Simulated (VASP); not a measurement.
## SiO$_{2}$: optical-spectrum calculation (part 1 of 4)

System: SiO$_{2}$ (P3₂21, 9 atoms in the cell).
Method: Kohn-Sham DFT of a periodic cell, r2SCAN, VASP PAW PBE potentials, recommended, no spin polarisation (VASP 6.6.1).

The structure derives from a Materials Project entry.

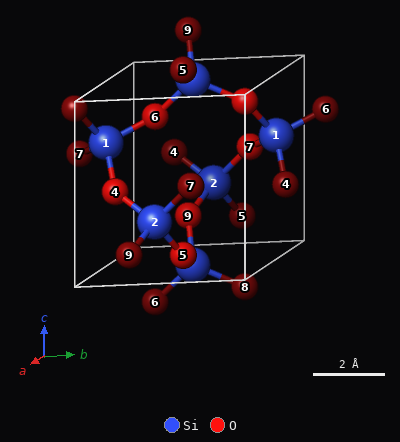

*The structure (ball-and-stick view of the cell of the calculation, seen slightly off an axis; neighbours outside the cell are drawn fainter; atoms are numbered from 1 in the order of the input).*

INCAR:
```
PREC = Accurate
ENCUT = 520
EDIFF = 1E-7
ISMEAR = 0
SIGMA = 0.1
LREAL = False
LASPH = True
NELM = 80
ALGO = Normal
ISIF = 2
LWAVE = False
LCHARG = False
METAGGA = R2SCAN
LMIXTAU = True
LOPTICS = True
NBANDS = 48
NEDOS = 1000
CSHIFT = 0.1
```

KPOINTS:
```
Automatic mesh
0
Gamma
  6 6 5
```

POSCAR:
```
Si O 
 1.0000000000000000
     4.9165578099999996    0.0000000000000000    0.0000000000000000
    -2.4582789049999989    4.2578639626347856    0.0000000000000000
     0.0000000000000000    0.0000000000000000    5.4316252499999997
 Si  O  
   3   6
Cartesian
  2.3048735990206759  0.0000000000000000  3.6210835001810540
 -1.1524367995103375  1.9960790892639733  1.8105417501810537
  1.3058421054896623  2.2617848733708121  0.0000000001810542
  3.2408504107179636  0.6154246742623332  2.4560744781950996
  2.7631592026140743  2.4989464484158219  0.6455327281950993
  1.3708271016679618  1.1434928399566304  4.2666162281950992
 -1.0874518033320373  3.1143711226781550  2.9755507718049001
  0.7825715057179644  3.6424392883724526  4.7860925218049006
  0.3048802976140749  1.7589175142189637  1.1650090218049001
```

Machine: 1 thread of Intel Xeon (Sapphire Rapids), 64 GiB of memory available, shared host.

Launch command:
```bash
ase convert -i cif -o vasp SiO2.cif POSCAR
cat potpaw_PBE.64/Si/POTCAR potpaw_PBE.64/O/POTCAR > POTCAR
mpirun -np 1 vasp_std > vasp.out
```

OSZICAR:
```
N       E                     dE             d eps       ncg     rms          rms(c)
DAV:   1     0.190730776459E+03    0.19073E+03   -0.24333E+04  2600   0.946E+02
DAV:   2    -0.993530177145E+02   -0.29008E+03   -0.27936E+03  3128   0.242E+02
DAV:   3    -0.113034020347E+03   -0.13681E+02   -0.13590E+02  3192   0.498E+01
DAV:   4    -0.113132792688E+03   -0.98772E-01   -0.98755E-01  2952   0.471E+00
DAV:   5    -0.113133636157E+03   -0.84347E-03   -0.84346E-03  3176   0.412E-01    0.260E+01
DAV:   6    -0.945246589588E+02    0.18609E+02   -0.13007E+01  2800   0.164E+01    0.152E+01
DAV:   7    -0.875242342330E+02    0.70004E+01   -0.25345E+00  3016   0.833E+00    0.485E+00
DAV:   8    -0.945360815537E+02   -0.70118E+01   -0.13945E+00  2656   0.607E+00    0.301E+00
DAV:   9    -0.887714968847E+02    0.57646E+01   -0.87774E-01  2592   0.489E+00    0.104E+00
DAV:  10    -0.892859300618E+02   -0.51443E+00   -0.30068E-01  2592   0.307E+00    0.701E-01
DAV:  11    -0.892756782028E+02    0.10252E-01   -0.32442E-03  3136   0.281E-01    0.677E-01
DAV:  12    -0.892876045361E+02   -0.11926E-01   -0.11690E-03  2896   0.156E-01    0.508E-01
DAV:  13    -0.894286083269E+02   -0.14100E+00   -0.46710E-02  2592   0.123E+00    0.326E-01
DAV:  14    -0.894289322780E+02   -0.32395E-03   -0.18770E-03  3248   0.196E-01    0.270E-01
DAV:  15    -0.894294324397E+02   -0.50016E-03   -0.48491E-05  2904   0.440E-02    0.284E-01
DAV:  16    -0.894284516535E+02    0.98079E-03   -0.10147E-04  2712   0.668E-02    0.254E-01
DAV:  17    -0.894297125058E+02   -0.12609E-02   -0.46344E-04  2616   0.135E-01    0.173E-01
DAV:  18    -0.894297145708E+02   -0.20649E-05   -0.32117E-05  2984   0.335E-02    0.155E-01
DAV:  19    -0.894297431806E+02   -0.28610E-04   -0.39257E-06  2832   0.116E-02    0.135E-01
DAV:  20    -0.894297570004E+02   -0.13820E-04   -0.79613E-06  2696   0.179E-02    0.612E-02
DAV:  21    -0.894297528196E+02    0.41807E-05   -0.21255E-06  2920   0.791E-03    0.508E-02
DAV:  22    -0.894297515047E+02    0.13149E-05   -0.16755E-06  2704   0.827E-03    0.371E-02
DAV:  23    -0.894297442129E+02    0.72918E-05   -0.66331E-06  2760   0.134E-02    0.138E-02
DAV:  24    -0.894297435534E+02    0.65956E-06   -0.57373E-07  2936   0.432E-03    0.879E-03
DAV:  25    -0.894297456494E+02   -0.20961E-05   -0.10600E-06  2632   0.593E-03    0.261E-03
DAV:  26    -0.894297455844E+02    0.65063E-07   -0.10281E-07  2008   0.182E-03
   1 F= -.89429746E+02 E0= -.89429746E+02  d E =-.302039E-10
 imaginary and real dielectric function
```

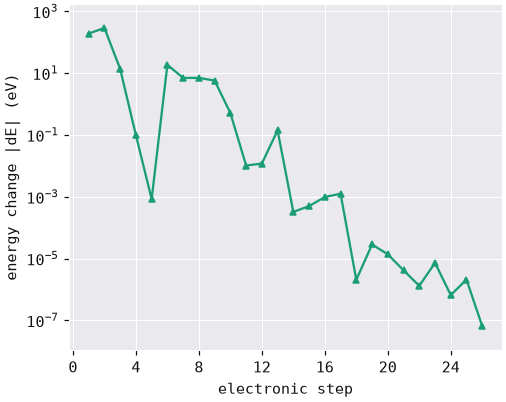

*Convergence of the self-consistent field: energy change |dE| against the electronic step.*

It takes 26 electronic steps. The density is held fixed in the first few steps, and dE rises again when its update begins.

Parts of OUTCAR:
```
PREC = Accurate
   ENCUT = 520
   EDIFF = 1E-7
   ISMEAR = 0
   LREAL = False
   LASPH = True
   NELM = 80
   ISIF = 2
   METAGGA = R2SCAN

 ion  position               nearest neighbor table
   1  0.469  0.000  0.667-   6 1.61   7 1.61   8 1.62   4 1.62   3 3.06   3 3.06   2 3.06   2 3.06

   2  0.000  0.469  0.333-   4 1.61   9 1.61   7 1.62   5 1.62   3 3.06   3 3.06   1 3.06   1 3.06

   3  0.531  0.531  0.000-   5 1.61   8 1.61   9 1.62   6 1.62   1 3.06   1 3.06   2 3.06   2 3.06

   4  0.731  0.145  0.452-   2 1.61   1 1.62
   5  0.855  0.587  0.119-   3 1.61   2 1.62
   6  0.413  0.269  0.786-   1 1.61   3 1.62
   7  0.145  0.731  0.548-   1 1.61   2 1.62
   8  0.587  0.855  0.881-   3 1.61   1 1.62
   9  0.269  0.413  0.214-   2 1.61   3 1.62

  LATTYP: Found a hexagonal cell.
 ALAT       =     4.9165578100
 C/A-ratio  =     1.1047617988

  Lattice vectors:

 A1 = (   4.9165578100,   0.0000000000,   0.0000000000)
 A2 = (  -2.4582789050,   4.2578639626,   0.0000000000)
 A3 = (   0.0000000000,   0.0000000000,   5.4316252500)

Analysis of symmetry for initial positions (statically):
=====================================================================
 Subroutine PRICEL returns:
 Original cell was already a primitive cell.

 Routine SETGRP: Setting up the symmetry group for a
 hexagonal supercell.

 Subroutine GETGRP returns: Found  6 space group operations
 (whereof  2 operations were pure point group operations)
 out of a pool of 24 trial point group operations.

The static configuration has the point symmetry C_2 .
 The point group associated with its full space group is D_3 .

Analysis of symmetry for dynamics (positions and initial velocities):
=====================================================================
 Subroutine PRICEL returns:
 Original cell was already a primitive cell.

 Routine SETGRP: Setting up the symmetry group for a
 hexagonal supercell.

 Subroutine GETGRP returns: Found  6 space group operations
 (whereof  2 operations were pure point group operations)
 out of a pool of 24 trial point group operations.

The dynamic configuration has the point symmetry C_2 .
 The point group associated with its full space group is D_3 .

 Subroutine INISYM returns: Found  6 space group operations
 (whereof  2 operations are pure point group operations),
 and found     1 'primitive' translations

----------------------------------------------------------------------------------------

                                     Primitive cell

  volume of cell :     113.7058

  direct lattice vectors                    reciprocal lattice vectors
     4.916557810  0.000000000  0.000000000     0.203394334  0.117429773  0.000000000
    -2.458278905  4.257863963  0.000000000     0.000000000  0.234859547  0.000000000
     0.000000000  0.000000000  5.431625250     0.000000000  0.000000000  0.184106958

  length of vectors
     4.916557810  4.916557810  5.431625250     0.234859547  0.234859547  0.184106958

  position of ions in fractional coordinates (direct lattice)
     0.468798230  0.000000000  0.666666667
     0.000000000  0.468798230  0.333333333
     0.531201770  0.531201770  0.000000000
     0.731439790  0.144538360  0.452180400
     0.855461640  0.586901430  0.118847067
     0.413098570  0.268560210  0.785513733
     0.144538360  0.731439790  0.547819600
     0.586901430  0.855461640  0.881152933
     0.268560210  0.413098570  0.214486267

  ion indices of the primitive-cell ions
   primitive index   ion index
                 1           1
                 2           2
                 3           3
                 4           4
                 5           5
                 6           6
                 7           7
                 8           8
                 9           9

----------------------------------------------------------------------------------------

 KPOINTS: Automatic mesh

Automatic generation of k-mesh.
 Grid dimensions read from file:
 generate k-points for:    6    6    5

 Generating k-lattice:

  Cartesian coordinates                     Fractional coordinates (reciprocal lattice)
     0.033899056  0.019571629  0.000000000     0.166666667  0.000000000  0.000000000
     0.000000000  0.039143258  0.000000000     0.000000000  0.166666667  0.000000000
     0.000000000  0.000000000  0.036821392     0.000000000  0.000000000  0.200000000

  Length of vectors
     0.039143258  0.039143258  0.036821392

  Shift w.r.t. Gamma in fractional coordinates (k-lattice)
     0.000000000  0.000000000  0.000000000

 Subroutine IBZKPT returns following result:
 ===========================================

 Found     27 irreducible k-points:

 Following reciprocal coordinates:
            Coordinates               Weight
  0.000000  0.000000  0.000000      1.000000
  0.166667 -0.000000  0.000000      6.000000
  0.333333 -0.000000  0.000000      6.000000
  0.500000 -0.000000  0.000000      3.000000
  0.166667  0.166667  0.000000      6.000000
  0.333333  0.166667  0.000000     12.000000
  0.333333  0.333333  0.000000      2.000000
  0.000000  0.000000  0.200000      2.000000
  0.166667 -0.000000  0.200000      6.000000
  0.000000  0.166667  0.200000      6.000000
  0.333333 -0.000000  0.200000      6.000000
  0.000000  0.333333  0.200000      6.000000
  0.500000 -0.000000  0.200000      6.000000
  0.166667  0.166667  0.200000     12.000000
  0.333333  0.166667  0.200000     12.000000
 -0.166667  0.500000  0.200000     12.000000
  0.333333  0.333333  0.200000      4.000000
  0.000000  0.000000  0.400000      2.000000
  0.166667 -0.000000  0.400000      6.000000
  0.000000  0.166667  0.400000      6.000000
  0.333333 -0.000000  0.400000      6.000000
  0.000000  0.333333  0.400000      6.000000
  0.500000 -0.000000  0.400000      6.000000
  0.166667  0.166667  0.400000     12.000000
 [... further k-points ...]
   k-points           NKPTS =     27   k-points in BZ     NKDIM =     27   number of bands    NBANDS=     48
   number of dos      NEDOS =   1000   number of ions     NIONS =      9
   total plane-waves  NPLWV =  64000
   dimension x,y,z NGX =    40 NGY =   40 NGZ =   40
   dimension x,y,z NGXF=    80 NGYF=   80 NGZF=   80
   ions per type =               3   6
   NGX,Y,Z   is equivalent  to a cutoff of  13.53, 13.53, 12.24 a.u.
   NGXF,Y,Z  is equivalent  to a cutoff of  27.05, 27.05, 24.49 a.u.
 SYSTEM =  unknown system
   PREC   = accura    normal or accurate (medium, high low for compatibility)
   ISTART =      0    job   : 0-new  1-cont  2-samecut
   ICHARG =      2    charge: 1-file 2-atom 10-const
   ISPIN  =      1    spin polarized calculation?
   LNONCOLLINEAR =      F non collinear calculations
   LSORBIT =      F    spin-orbit coupling
   LASPH  =      T    aspherical Exc in radial PAW
   ENCUT  =  520.0 eV  38.22 Ry    6.18 a.u.   9.14  9.14 10.10*2*pi/ulx,y,z
   NELM   =     80;   NELMIN=  2; NELMDL= -5     # of ELM steps
   EDIFF  = 0.1E-06   stopping-criterion for ELM
   LREAL  =      F    real-space projection
   EDIFFG = 0.1E-05   stopping-criterion for IOM
   NSW    =      0    number of steps for IOM
   IBRION =     -1    ionic relax: 0-MD 1-quasi-New 2-CG
   NFREE  =      0    steps in history (QN), initial steepest desc. (CG)
   ISIF   =      2    stress and relaxation
   ISYM   =      2    0-nonsym 1-usesym 2-fastsym
   POTIM  = 0.5000    time-step for ionic-motion
   TEBEG  =    0.0;   TEEND  =   0.0 temperature during run
   PSTRESS=    0.0 pullay stress
   NELECT =      48.0000    total number of electrons
   NUPDOWN=      -1.0000    fix difference up-down
   EMIN   =  10.00;   EMAX   =-10.00  energy-range for DOS
   EFERMI =   0.00;   METHOD = LEGACY
   ISMEAR =     0;   SIGMA  =   0.10  broadening in eV -4-tet -1-fermi 0-gaus
   EFERMI_NEDOS =   21; number of points for ismear=-14 and -15
   IALGO  =     38    algorithm
   IMIX   =      4    mixing-type and parameters
     AMIX     =   0.40;   BMIX     =  1.00
     AMIX_MAG =   1.60;   BMIX_MAG =  1.00
  volume/ion in A,a.u.               =      12.63        85.26
  Fermi-wavevector in a.u.,A,eV,Ry     =   1.228083  2.320740 20.520137  1.508187
  Thomas-Fermi vector in A             =   2.363022
   LORBIT       =      0    0 simple, 1 ext, 2 COOP (PROOUT), +10 PAW based schemes
   METAGGA = R2SCAN    functional components
   LHFCALC =     F    Hartree Fock is set to
   AEXX    =    0.0000 exact exchange contribution
   IVDW    =     0    specifies the selected vdW correction
   LEPSILON=     F    determine dielectric tensor
   LRPA    =     F    only Hartree local field effects (RPA)
 non-spin polarized calculation
 Gauss-broadening in eV      SIGMA  =   0.10
  energy-cutoff  :      520.00
  volume of cell :      113.71
 maximum number of plane-waves:      3081
 NGX is ok and might be reduce to    40
   NGX = 19   NGY = 19   NGZ = 21

 number of electron      48.0000003 magnetization

 Free energy of the ion-electron system (eV)
  ---------------------------------------------------
  ext. energy  EPLUGINS =         0.00000000
  ---------------------------------------------------
  free energy    TOTEN  =       -89.42974558 eV

  energy without entropy =      -89.42974558  energy(sigma->0) =      -89.42974558

 E-fermi :   1.0132     XC(G=0):  -9.6944     alpha+bet :-10.2795

 val. band max:        0.5950587348   @ k =   0.3333   0.3333   0.0000
 cond. band min:       7.1965857363   @ k =   0.0000   0.0000   0.0000
 fundamental gap:      6.6015270015
 Fermi energy:         1.0131527923

 k-point     1 :       0.0000    0.0000    0.0000
  band No.  band energies     occupation
      1     -19.7918      2.00000
      2     -18.2946      2.00000
      3     -18.2946      2.00000
      4     -17.6624      2.00000
      5     -17.6362      2.00000
      6     -17.6362      2.00000
      7      -7.7281      2.00000
      8      -7.7281      2.00000
      9      -4.9084      2.00000
     10      -4.8771      2.00000
     11      -4.6957      2.00000
     12      -4.6957      2.00000
     13      -2.3764      2.00000
     14      -2.3764      2.00000
     15      -2.1358      2.00000
     16      -1.8776      2.00000
     17      -0.9050      2.00000
     18      -0.9050      2.00000
     19      -0.8787      2.00000
     20      -0.4234      2.00000
     21      -0.4234      2.00000
     22      -0.0899      2.00000
     23       0.2905      2.00000
     24       0.2905      2.00000
     25       7.1966      0.00000
     26      10.6782      0.00000
     27      10.6782      0.00000
     28      11.1696      0.00000
     29      11.1696      0.00000
     30      12.4883      0.00000
     31      13.1525      0.00000
     32      13.7833      0.00000
     33      14.1809      0.00000
     34      14.1809      0.00000
     35      14.9251      0.00000
     36      14.9251      0.00000

 k-point     2 :       0.1667   -0.0000    0.0000
  band No.  band energies     occupation
      1     -19.7106      2.00000
      2     -18.3813      2.00000
      3     -18.2820      2.00000
      4     -17.6911      2.00000
      5     -17.6531      2.00000
      6     -17.6385      2.00000
      7      -7.7666      2.00000
      8      -7.5474      2.00000
      9      -4.9344      2.00000
     10      -4.8854      2.00000
     11      -4.8139      2.00000
     12      -4.5437      2.00000
     13      -2.5042      2.00000
     14      -2.3174      2.00000
     15      -2.1045      2.00000
     16      -1.7106      2.00000
     17      -1.1761      2.00000
     18      -0.9400      2.00000
     19      -0.8914      2.00000
     20      -0.4794      2.00000
     21      -0.4169      2.00000
     22      -0.1900      2.00000
     23       0.3384      2.00000
     24       0.3763      2.00000
     25       7.6292      0.00000
     26      10.6765      0.00000
     27      10.7499      0.00000
     28      11.2018      0.00000
     29      11.3081      0.00000
     30      12.5184      0.00000
     31      12.7719      0.00000
     32      13.6390      0.00000
     33      13.9567      0.00000
     34      14.0753      0.00000
     35      14.9518      0.00000
     36      15.1298      0.00000

 k-point     3 :       0.3333   -0.0000    0.0000
  band No.  band energies     occupation
      1     -19.4927      2.00000
      2     -18.6264      2.00000
      3     -18.2550      2.00000
      4     -17.7246      2.00000
      5     -17.6826      2.00000
      6     -17.6547      2.00000
      7      -7.8400      2.00000
      8      -7.1275      2.00000
      9      -5.1609      2.00000
     10      -4.9354      2.00000
     11      -4.8530      2.00000
     12      -4.2409      2.00000
     13      -2.5887      2.00000
     14      -2.2153      2.00000
     15      -2.0780      2.00000
     16      -1.6904      2.00000
     17      -1.5089      2.00000
     18      -1.0703      2.00000
     19      -0.9755      2.00000
     20      -0.5230      2.00000
     21      -0.4286      2.00000
     22      -0.2376      2.00000
     23       0.3480      2.00000
     24       0.5074      2.00000
     25       8.6641      0.00000
     26      10.7155      0.00000
     27      10.8587      0.00000
     28      11.3062      0.00000
     29      11.6605      0.00000
     30      12.0627      0.00000
     31      12.5723      0.00000
     32      13.5011      0.00000
     33      13.8708      0.00000
     34      14.0676      0.00000
     35      14.1213      0.00000
     36      14.6726      0.00000

 k-point     4 :       0.5000   -0.0000    0.0000
  band No.  band energies     occupation
      1     -19.3049      2.00000
      2     -18.8338      2.00000
      3     -18.2404      2.00000
      4     -17.7341      2.00000
      5     -17.6965      2.00000
      6     -17.6650      2.00000
      7      -7.8751      2.00000
      8      -6.8631      2.00000
      9      -5.3552      2.00000
     10      -4.9048      2.00000
     11      -4.8871      2.00000
     12      -4.0738      2.00000
     13      -2.5178      2.00000
     14      -2.3475      2.00000
     15      -2.1127      2.00000
     16      -1.7095      2.00000
     17      -1.5094      2.00000
     18      -1.1636      2.00000
     19      -1.0773      2.00000
     20      -0.5233      2.00000
     21      -0.4417      2.00000
     22      -0.1892      2.00000
     23       0.3207      2.00000
     24       0.5610      2.00000
     25       9.5611      0.00000
     26      10.3025      0.00000
     27      11.1032      0.00000
     28      11.1219      0.00000
     29      11.9040      0.00000
     30      12.1073      0.00000
     31      12.8490      0.00000
     32      12.9129      0.00000
     33      13.4789      0.00000
     34      14.1097      0.00000
     35      14.1560      0.00000
     36      14.4227      0.00000
```

Timing: the VASP run behind this (9 atoms in its input) needed 8.3 min (wall time) on one MPI rank of Intel Xeon Platinum 8488C (Sapphire Rapids). The machine was shared, so the time is rough.
